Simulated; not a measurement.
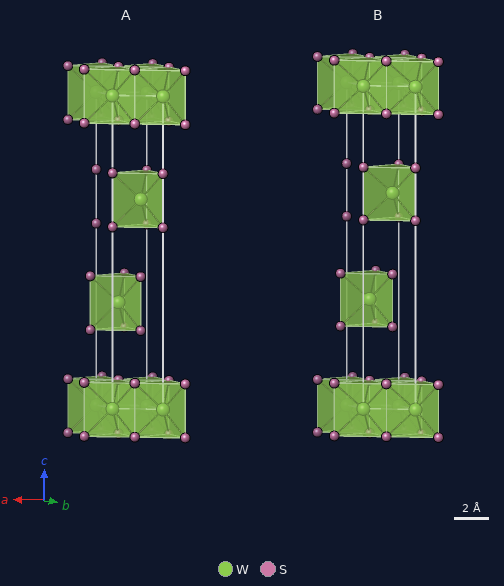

Two geometries of crystalline WS2 (set up in R3m): one is the relaxed structure, the other was perturbed away from it. Style: polyhedral. Shown: the cell of the calculation, from a free direction.

Computed with DFT PBEsol, scalar-relativistic, plane waves, PAW. Settings: plane-wave cutoff 420 eV; k-point mesh 12 × 12 × 2; occupations gaussian; smearing width 0.02 eV; no spin polarisation.

**Which one is perturbed?**

Structure A is the perturbed one. Equal strain along all axes, −3.0 %, is applied. The cell is then held and the atoms relaxed. It costs 34.7 meV per atom. Pressure: 0.0 GPa before, 7.6 GPa after. The principal stresses (compression positive) are 1.5 GPa along c and 10.6 GPa across it. The gap on the k-mesh: 1.16 eV before, 1.04 eV after. The volume changes by −8.7 %, with a = b 3.147 → 3.053 Å (−3.0 %), c 19.155 → 18.580 Å (−3.0 %). The largest moves relative to the cell, 0.080 Å, are those of S atoms. W stays in place. Some distances before and after: S–W 2.399 → 2.380 Å. The space group stays R3m (No. 160).

Limits of the set-up: without a dispersion correction the spacing of layers or molecules that only dispersion holds together is unreliable.

Wall times with 9 atoms in the input, where recorded: PBEsol single point, 25 s; PBEsol relaxation, 64 s. They ran on one thread of Intel Xeon Platinum 8488C (Sapphire Rapids). This isn't a like-for-like benchmark. The hosts were shared, so the times are rough. The program was a development build.
